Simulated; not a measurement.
# GeF4: properties of a relaxed candidate, part 2 of 3

This session takes a relaxed cell of GeF4 and sets out to locate the band edges and the effective masses, repeat the electronic structure at other levels of theory and compute the optical spectrum.

unnamed code; DFT PBE, scalar-relativistic, plane waves, PAW. The steps go on from the part before.

## 4. Level of theory: HSE06

The input, input.yaml:

```yaml
crystal:
  lattice:
    - [-2.9154240661, 2.9154240661, 2.9154240661]
    - [2.9154240661, -2.9154240661, 2.9154240661]
    - [2.9154240661, 2.9154240661, -2.9154240661]
  atoms:
    - { symbol: Ge, position: [0.0, 0.0, 0.0] }
    - { symbol: F, position: [0.3393893094, 0.3393893094, 0.3393893094] }
    - { symbol: F, position: [0.6606106906, 0.0, 0.0] }
    - { symbol: F, position: [0.0, 0.0, 0.6606106906] }
    - { symbol: F, position: [0.0, 0.6606106906, 0.0] }
basis:
  ecutwfc: 420
kpoints:
  mp_grid: { grid: [4, 4, 4] }
  band_path:
    path:
      - [[0.0, 0.0, 0.0], [0.5, -0.5, 0.5], [0.0, 0.0, 0.5], [0.0, 0.0, 0.0], [0.25, 0.25, 0.25], [0.5, -0.5, 0.5]]
      - [[0.25, 0.25, 0.25], [0.0, 0.0, 0.5]]
    npoints: 4
hamiltonian:
  xc: hse06
scf:
  occupations: { method: gaussian, width: 0.02 }
output:
  forces: true
  stress: true
  eigenvalues: true
  populations: true
  dos: { projected: true, de: 0.02 }
  bader: false
  write_density: true
  write_potential: true
  elf: true
  volumetric_format: npy
```

Launch:

```console
> dft run input.yaml --threads 1 --pin off --max-ram 2560MiB --backend cpu --events-out ev --progress --plain --runs-dir out
```

Standard output:

```text
Warning: output.stress: scf.convergence.dr2_threshold = 1e-7 eV (the SCF's general default) is looser than the 5e-10 eV advised for a printed stress (1e-10 eV for each atom of the cell: 5). What an SCF threshold leaves in a stress goes as its square root, and in the free energy as the threshold itself, and one threshold admits the most on a small cell: of the crystals measured, under no hybrid functional and no lock of the moments, on runs that ended without the residual-converged pass, on stresses that held no estimate of that error, the worst erred by over 100 MPa in a component at 1e-7 eV an atom and by under 5 at 1e-10. Set scf.convergence.dr2_threshold to 5e-10 eV or tighter. The threshold is an SCF's pass mark: one that does not reach it within its budget of iterations ends unconverged, or closes short of it on a stop that the run arms, and scf.convergence.dr2_threshold's page says what that costs each kind of run
Warning: output.stress: scf.exx.energy_threshold = 1e-6 eV is looser than the 5e-8 eV advised for a stress under a hybrid functional (1e-8 eV for each atom of the cell: 5). Every SCF of the exchange loop can meet its threshold on dr2 while the loop round them stops early: no threshold on dr2 bounds what that leaves in the stress. Set scf.exx.energy_threshold to 5e-8 eV or tighter. The threshold is the loop's pass mark: a loop that does not reach it within its budget of cycles ends unconverged, and scf.exx.energy_threshold's page has the law
Warning: RAYON_NUM_THREADS=1 ignored (pool sized by the plan → 1); use --threads N
Engine: dft, aarch64-unknown-linux-gnu
Pseudopotentials: kind: paw
Pseudopotential: Ge, paw, valence charge 14, recommended cutoff 420 eV (normal), Ge.paw
Pseudopotential: F, paw, valence charge 7, recommended cutoff 420 eV (normal), F.paw
Functional definition: HSE06
  parameter a = 0.25
  parameter omega = 0.11/bohr
  exchange = pbe_x - a*pbe_x_sr(omega) + a*exact_x_sr(omega)
  correlation = pbe_c
Crystal: 5 atoms, lattice volume = 99.121 Å³
Basis set: ecut = 420 eV, 1961 PW (Γ), exchange–correlation on 72×72×72 points (8 copies of the dense FFT grid, shifted against one another)
Bands: 26, of which v1, the nominal top of the filled ones, is band 21 counted from 1 (20 counted from 0)
Symmetry: 24 space group operations
Space group: I-43m (ITA 217), of the structure as read, at distance tolerance 4.6e-5 Å
k-points: 8 of 64 (time reversal used)
Non-local potential: Ge, projectors of the file, l = 0: 2, l = 1: 2, l = 2: 3, l = 3: 1
Non-local potential: F, projectors of the file, l = 0: 2, l = 1: 2, l = 2: 1
PAW form: soft (Blöchl's): semilocal exchange-correlation on the pseudo side does not see the compensation charge
PAW frozen core: Ge, regenerated for the run's functional, and the local potential with it (the file was generated under x = pbe(κ = 0.804, μ = 0.2195149727645171), c = pbe(β = 0.06672455060314922))
PAW frozen core: F, regenerated for the run's functional, and the local potential with it (the file was generated under x = pbe(κ = 0.804, μ = 0.2195149727645171), c = pbe(β = 0.06672455060314922))
PAW one-centre angular grid: Ge, 590 points (default); XC on 64 Gauss nodes
PAW one-centre angular grid: F, 110 points (default); XC on 64 Gauss nodes
Initial density: superposition of atomic densities (neutral atoms: chi_scale 0, normalization atom), corrected by the library's trained network
Initial wavefunctions: pseudopotential atomic-orbital guess
Functional: x = pbe(κ = 0.804, μ = 0.2195149727645171), c = pbe(β = 0.06672455060314922), warm-up for x = pbe(κ = 0.804, μ = 0.2195149727645171) + 0.25 (exact − pbe) at short range (hse, ω = 0.20786987370883472 Å⁻¹), c = pbe(β = 0.06672455060314922); HSE06 as pw.x's `hse` composes it (authors' and Libxc's form: `xc: wpbeh`)
SCF iter   1: F=—  HF=-7529.082648 eV  |F-HF|=—  |Δ(HF+E_count)|=         —  Δρ=1.06e-3  dr2=3.14e-4  ethr=1.77e-3  ⟨swp⟩=2.0  Hψ=1321  notcnv=0
preconditioner: auto → none  [insulator: Δε(μ)=5.691 eV  Ē_g=20.472 eV  σ=0.020 eV  W_gap=1.00  n_scr=18 (ndim 8)  ℏωp=24.2 eV  f_vac=0.384  D(μ)=0.00/eV (n_scr^D=0)]
SCF iter   2: F=-7529.083102 eV  HF=-7529.082976 eV  |F-HF|=1.26e-4  |Δ(HF+E_count)|=   3.27e-4  Δρ=5.39e-4  dr2=5.60e-5  ethr=7.47e-7  ⟨swp⟩=4.8  Hψ=567  notcnv=0  defer=6
SCF 1 stopped early in 2 iterations: F = -7529.083102 eV  dr2 = 5.60e-5
Initial density: handed on by an earlier stage of this run
Initial wavefunctions: those handed on with the density
Functional: x = pbe(κ = 0.804, μ = 0.2195149727645171) + 0.25 (exact − pbe) at short range (hse, ω = 0.20786987370883472 Å⁻¹), c = pbe(β = 0.06672455060314922); HSE06 as pw.x's `hse` composes it (authors' and Libxc's form: `xc: wpbeh`)
Exchange kernel: α = 0.2500, screened, ω = 0.2079 Å⁻¹, Wigner–Seitz truncation, v(0) = 1044.9394 eV·Å³, q-mesh 4×4×4, nearest image of the exchange supercell L = 20.20 Å, pair-density grid 24×24×24, without the augmentation charges, whose exchange is taken in its separable form by FFT convolution over the k-point mesh (sized by the pseudopotential files, 30×30×30 at the most), smooth part of the exact exchange by density-matrix convolution
Frozen-core exchange: fock
SCF iter   1: F=—  HF=-7529.175767 eV  |F-HF|=—  |Δ(HF+E_count)|=         —  Δρ=1.01e-2  dr2=8.60e-2  ethr=1.33e-6  ⟨swp⟩=7.0  Hψ=1017  notcnv=0
preconditioner: auto → none  [insulator: Δε(μ)=8.198 eV  Ē_g=23.770 eV  σ=0.020 eV  W_gap=1.00  n_scr=18 (ndim 8)  ℏωp=24.2 eV  f_vac=0.385  D(μ)=0.00/eV (n_scr^D=0)]
SCF iter   2: F=—  HF=-7529.146874 eV  |F-HF|=—  |Δ(HF+E_count)|=   2.89e-2  Δρ=5.67e-3  dr2=1.01e-2  ethr=1.33e-6  ⟨swp⟩=4.8  Hψ=814  notcnv=0
SCF iter   3: F=—  HF=-7529.160222 eV  |F-HF|=—  |Δ(HF+E_count)|=   1.33e-2  Δρ=2.46e-3  dr2=3.75e-3  ethr=1.33e-6  ⟨swp⟩=4.0  Hψ=742  notcnv=0
SCF iter   4: F=—  HF=-7529.159029 eV  |F-HF|=—  |Δ(HF+E_count)|=   1.19e-3  Δρ=7.60e-4  dr2=3.04e-4  ethr=1.33e-6  ⟨swp⟩=3.0  Hψ=531  notcnv=0
SCF iter   5: F=—  HF=-7529.159371 eV  |F-HF|=—  |Δ(HF+E_count)|=   3.42e-4  Δρ=4.05e-4  dr2=1.17e-4  ethr=5.62e-7  ⟨swp⟩=3.0  Hψ=481  notcnv=0
iter 6 solved again at ethr=5.53e-9 eV; its pass at ethr=2.52e-7 eV (dr2=2.32e-6 eV) is discarded
SCF iter   6: F=-7529.159334 eV  HF=-7529.159336 eV  |F-HF|=1.93e-6  |Δ(HF+E_count)|=   3.44e-5  Δρ=5.86e-5  dr2=2.46e-6  ethr=5.53e-9  ⟨swp⟩=3.0  Hψ=892  notcnv=0  defer=1
SCF 2 stopped early in 6 iterations: F = -7529.159334 eV  dr2 = 2.46e-6
  Residual-converged pass: ⟨swp⟩=3.0  Hψ=535  notcnv=0  max |occ|·‖R‖ = 5.0e-6 eV (tolerance 6.7e-6 eV)  dr2=2.53e-6  dr2_onsite=5.57e-7  max |Δocc| = 0.0e0
hybrid outer 1: dexx = +1.815e-2 eV, tail = 1.06e-4 eV
Exchange kernel: α = 0.2500, screened, ω = 0.2079 Å⁻¹, Wigner–Seitz truncation, v(0) = 1044.9394 eV·Å³, q-mesh 4×4×4, nearest image of the exchange supercell L = 20.20 Å, pair-density grid 24×24×24, without the augmentation charges, whose exchange is taken in its separable form by FFT convolution over the k-point mesh (sized by the pseudopotential files, 30×30×30 at the most), smooth part of the exact exchange by density-matrix convolution
Frozen-core exchange: fock
SCF iter   1: F=—  HF=-7529.159832 eV  |F-HF|=—  |Δ(HF+E_count)|=         —  Δρ=5.60e-5  dr2=1.57e-6  ethr=1.27e-6  ⟨swp⟩=3.6  Hψ=447  notcnv=0
preconditioner: auto → none  [insulator: Δε(μ)=8.096 eV  Ē_g=23.687 eV  σ=0.020 eV  W_gap=1.00  n_scr=18 (ndim 8)  ℏωp=24.2 eV  f_vac=0.409  D(μ)=0.00/eV (n_scr^D=0)]
SCF iter   2: F=—  HF=-7529.159833 eV  |F-HF|=—  |Δ(HF+E_count)|=   7.80e-7  Δρ=2.64e-5  dr2=4.93e-7  ethr=3.14e-9  ⟨swp⟩=4.0  Hψ=652  notcnv=0
SCF iter   3: F=—  HF=-7529.159834 eV  |F-HF|=—  |Δ(HF+E_count)|=   6.01e-7  Δρ=1.83e-5  dr2=1.62e-7  ethr=9.28e-10  ⟨swp⟩=4.0  Hψ=555  notcnv=0  defer=1
SCF iter   4: F=—  HF=-7529.159834 eV  |F-HF|=—  |Δ(HF+E_count)|=   3.07e-8  Δρ=1.19e-5  dr2=1.01e-7  ethr=3.60e-10  ⟨swp⟩=4.0  Hψ=651  notcnv=0
SCF iter   5: F=—  HF=-7529.159834 eV  |F-HF|=—  |Δ(HF+E_count)|=   3.27e-8  Δρ=3.97e-6  dr2=1.11e-8  ethr=2.16e-10  ⟨swp⟩=3.0  Hψ=401  notcnv=0
SCF iter   6: F=-7529.159834 eV  HF=-7529.159834 eV  |F-HF|=9.37e-11  |Δ(HF+E_count)|=   2.19e-9  Δρ=5.99e-7  dr2=9.17e-10  ethr=2.53e-11  ⟨swp⟩=3.5  Hψ=524  notcnv=0  defer=1
SCF 3 converged in 6 iterations: F = -7529.159834 eV  dr2 = 9.17e-10
  Residual-converged pass: ⟨swp⟩=3.0  Hψ=532  notcnv=0  max |occ|·‖R‖ = 6.0e-7 eV (tolerance 7.0e-7 eV)  dr2=9.29e-10  dr2_onsite=3.81e-11  max |Δocc| = 0.0e0
hybrid outer 2: dexx = +8.911e-7 eV, tail = 3.04e-8 eV, Δε = 5.12e-3 eV (about 1.41e-4 eV left of the loop's levels), ΔF = 1.44e-2 eV/Å (tail 1.90e-3)
Exchange kernel: α = 0.2500, screened, ω = 0.2079 Å⁻¹, Wigner–Seitz truncation, v(0) = 1044.9394 eV·Å³, q-mesh 4×4×4, nearest image of the exchange supercell L = 20.20 Å, pair-density grid 24×24×24, without the augmentation charges, whose exchange is taken in its separable form by FFT convolution over the k-point mesh (sized by the pseudopotential files, 30×30×30 at the most), smooth part of the exact exchange by density-matrix convolution
Frozen-core exchange: fock
SCF iter   1: F=—  HF=-7529.159834 eV  |F-HF|=—  |Δ(HF+E_count)|=         —  Δρ=2.04e-6  dr2=1.69e-9  ethr=3.61e-10  ⟨swp⟩=5.6  Hψ=518  notcnv=0
preconditioner: auto → none  [insulator: Δε(μ)=8.095 eV  Ē_g=23.687 eV  σ=0.020 eV  W_gap=1.00  n_scr=18 (ndim 8)  ℏωp=24.2 eV  f_vac=0.409  D(μ)=0.00/eV (n_scr^D=0)]
SCF iter   2: F=-7529.159834 eV  HF=-7529.159834 eV  |F-HF|=9.63e-10  |Δ(HF+E_count)|=  7.28e-11  Δρ=1.50e-6  dr2=1.14e-9  ethr=3.89e-12  ⟨swp⟩=3.4  Hψ=514  notcnv=0
SCF 4 converged in 2 iterations: F = -7529.159834 eV  dr2 = 1.14e-9
  Residual-converged pass: ⟨swp⟩=2.9  Hψ=417  notcnv=0  max |occ|·‖R‖ = 7.9e-7 eV (tolerance 7.9e-7 eV)  dr2=1.15e-9  dr2_onsite=8.26e-11  max |Δocc| = 0.0e0
hybrid outer 3: dexx = +5.132e-10 eV, tail = 2.45e-9 eV, Δε = 4.76e-5 eV (about 2.01e-5 eV left of the loop's levels), ΔF = 3.22e-4 eV/Å (tail 1.66e-4)
NSCF: frozen V_eff on 26 k-points
hybrid SCF converged: 3 outer / 14 inner (+2 warm-up), last move |dexx| = 5.13e-10 eV, tail = 2.45e-9 eV
Stability not checked: this state was not tested for a lower state beside it, because the functional holds exact exchange (a hybrid, or Hartree-Fock), whose exchange loop this test does not read (fock_operator; see scf.lower_state_search)
Free energy (F): -7529.159834 eV
Frozen-core exchange: fock
Harris-Foulkes:  -7529.159834 eV  (|F-HF|=9.63e-10)
Internal energy: -7529.159834 eV  (E = F + TS)
E sigma→0 (E₀):  -7529.159834 eV
Fermi energy:    -1.382154 eV
--- Per-component energies (eV) ---
  E_band       = -670.880808
  E_kinetic    = 937.868201
  E_local      = -6593.773673  (includes V_loc(G=0)·N_el)
  E_nonlocal   = 714.242100
  E_hartree    = 2720.517149
  E_xc         = -312.534391
  E_vxc        = -371.979552  (∫ρ·V_xc dr)
  E_exx        = -160.798098  (= α·E_x^exact, valence–valence)
  E_paw        = -2747.152002  (= ΣΔE_a)
  E_vpaw       = -476.685159  (= ΣTr[D̂ρ^β])
  E_aug_tail   = 0.008628  (compensation charges beyond the density's cutoff)
  E_ewald      = -2087.051582
  E_core_change = -0.486165  (= ΣΔE_core)
  E_smearing   = -0.000000  (= −TS)
  E_closure    = -0.000000  (closes the sum)
  Σ components = -7529.159834   (vs F -7529.159834, Δ=-9.09e-13)
--- Forces (eV/Å), atoms counted from 1 ---
  atom   1  Ge    -0.00000000     0.00000000    -0.00000000
  atom   2  F     -0.49865838    -0.49865838    -0.49865838
  atom   3  F     -0.49865838     0.49865838     0.49865838
  atom   4  F      0.49865838     0.49865838    -0.49865838
  atom   5  F      0.49865838    -0.49865838     0.49865838
  max |Σ_I F_I| component: 1.67e-16 eV/Å
--- Stress (GPa, compression-positive) ---
       -3.350331       0.000000       0.000000
        0.000000      -3.350331      -0.000000
        0.000000       0.000000      -3.350331
  P = ⅓ Tr σ = -3.3503 GPa (-33.503 kbar)
--- Band table (eV; the first three rows and the last of 8) ---
  k-point 0: bands = ["-29.8187", "-29.8187", "-29.8187", "-29.1495", "-29.1495", "-27.6376", "-26.1508", "-26.1508", "-26.1508", "-10.5678", "-8.1201", "-8.1201", "-8.1201", "-5.9422", "-5.9422", "-5.8615", "-5.8615", "-5.8615", "-5.7264", "-5.7264", "-5.7264", "2.6655", "8.2996", "9.6000", "9.6000", "9.6000"]
  k-point 1: bands = ["-29.8189", "-29.8183", "-29.8179", "-29.1496", "-29.1496", "-27.5981", "-26.1858", "-26.1681", "-26.1512", "-10.6785", "-8.1361", "-7.9987", "-7.8178", "-6.1548", "-6.0878", "-6.0079", "-5.8285", "-5.8165", "-5.7676", "-5.6629", "-5.6259", "3.2496", "7.8538", "9.0440", "9.4442", "9.4739"]
  k-point 2: bands = ["-29.8191", "-29.8180", "-29.8170", "-29.1497", "-29.1496", "-27.5563", "-26.2234", "-26.1851", "-26.1515", "-10.7707", "-8.1508", "-7.8457", "-7.5037", "-6.3082", "-6.2628", "-6.1687", "-5.9111", "-5.8341", "-5.6827", "-5.6175", "-5.5214", "4.0071", "7.0553", "8.5048", "9.2829", "9.7198"]
  k-point 7: bands = ["-29.8170", "-29.8170", "-29.8170", "-29.1498", "-29.1498", "-27.4799", "-26.2204", "-26.2204", "-26.2204", "-10.9560", "-7.5100", "-7.5100", "-7.5100", "-6.5542", "-6.5542", "-6.2134", "-6.2134", "-6.2134", "-5.4299", "-5.4299", "-5.4299", "4.9684", "7.5613", "7.5613", "7.5613", "9.7549"]
--- Löwdin populations: 5 sites ---
  site symbol       q [e]
     0     Ge     11.9533
     1      F      7.4614
     2      F      7.4614
     3      F      7.4614
     4      F      7.4614
  spilling = 0.004785 (of n_electrons = 42.000000)
```

Wall time 5 min (1 thread of Arm Neoverse V2, shared host); peak memory 1.1 GiB.

Per atom:

```
atom  Löwdin electrons
 Ge1             11.95
  F2              7.46
  F3              7.46
  F4              7.46
  F5              7.46
```

The Löwdin counts miss 0.20 of the 42 electrons, which the atomic orbitals do not span, so they are no charges.

bands.tsv at the labelled points (eV, zero at the valence-band top; the bands nearest the gap):

| point | band 18 | band 19 | band 20 | band 21 | band 22 |
| --- | --- | --- | --- | --- | --- |
| Γ | -0.43 | -0.30 | -0.30 | -0.30 | 8.10 |
| H | -0.78 | 0.00 | 0.00 | 0.00 | 10.40 |
| N | -0.40 | -0.25 | -0.19 | -0.09 | 9.44 |
| Γ | -0.43 | -0.30 | -0.30 | -0.30 | 8.10 |
| P | -0.55 | -0.20 | -0.20 | -0.20 | 9.54 |
| H | -0.78 | 0.00 | 0.00 | 0.00 | 10.40 |
| P | -0.55 | -0.20 | -0.20 | -0.20 | 9.54 |
| N | -0.40 | -0.25 | -0.19 | -0.09 | 9.44 |

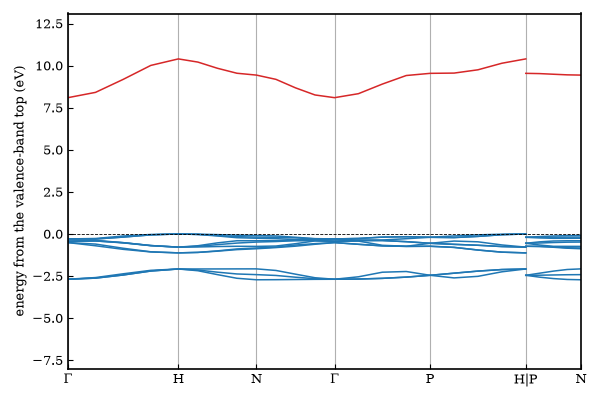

Bands along the path; filled bands blue, empty bands red. Deeper bands lie below the window drawn.

Counts of states by energy window (eV from the valence-band top), total and by projection:

```
from  to  total  Ge 4s   F 2p
  -5  -4   0.00   0.00   0.00
  -4  -3   0.00   0.00   0.00
  -3  -2   6.00   0.00   5.15
  -2  -1   0.29   0.00   0.29
  -1   0  15.71   0.00  15.53
   0   1   0.00   0.00   0.00
   1   2   0.00   0.00   0.00
   2   3   0.00   0.00   0.00
   3   4   0.00   0.00   0.00
   4   5   0.00   0.00   0.00
   5   6   0.00   0.00   0.00
   6   7   0.00   0.00   0.00
   7   8   0.00   0.00   0.00
   8   9   0.35   0.20   0.09
```

A further 20 or so states lie below the table's range.

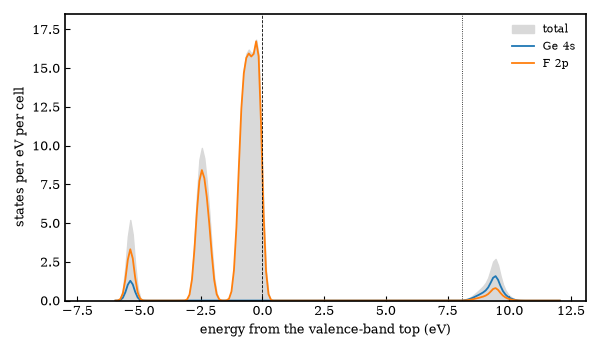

Total and projected density of states, smoothed over about 0.40 eV. The dotted line marks the lowest empty level found on the path.

The maps below are laid out on this run's own conventional cell (a, b, c = 5.831, 5.831, 5.831 Å).

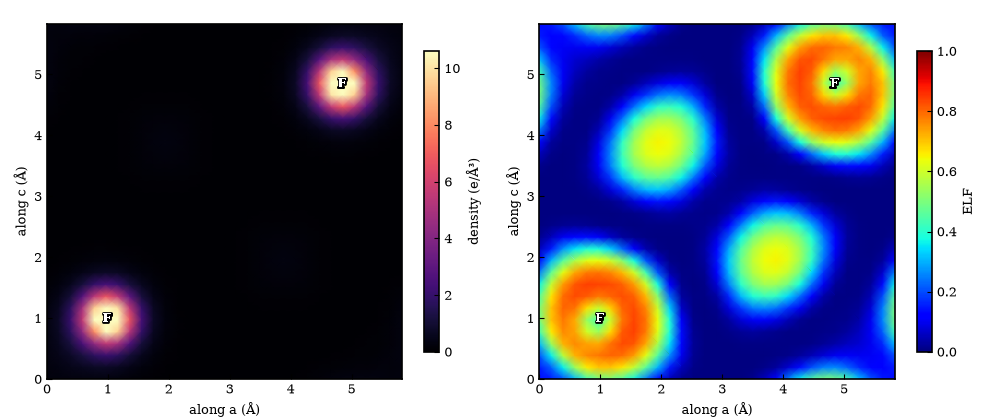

Density (left) and ELF (right) in a lattice plane of the grid's cell (edges 5.83 and 5.83 Å, at 0.170 of the third edge), which holds F. Only atoms in the plane are labelled; the density scale stops at 10.61 e/Å³. Both are smooth fields of the valence electrons: close to the nuclei they are not physical.

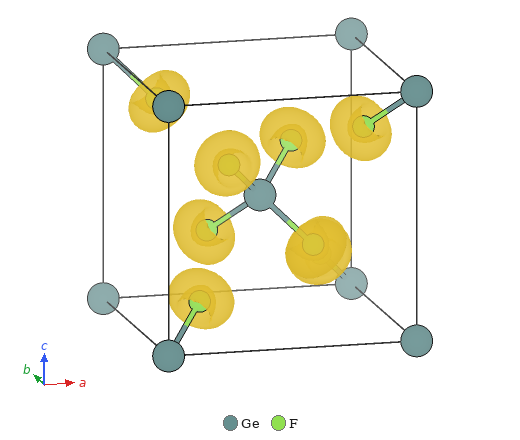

Surface of ELF = 0.78, drawn in one cell.

The highest ELF values outside the cores: 0.84 beside F, off the lines to its neighbours, 0.6 Å from F.

## 5. Comparison of the levels of theory

```
level  gap (eV)  gap less that of HSE06 (eV)  pressure (GPa)  CPU time  against the first
  PBE      5.69                        -2.41             0.0      60 s                × 1
HSE06      8.10                        +0.00            -3.4     5 min                × 5
```

All at the geometry relaxed with the first. Hybrids ran on coarser meshes and shorter paths, so their times and gaps are not like for like.

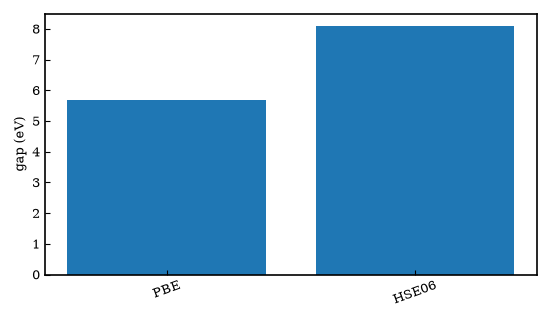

The gap at each level.

(Continued in part 3 of 3.)
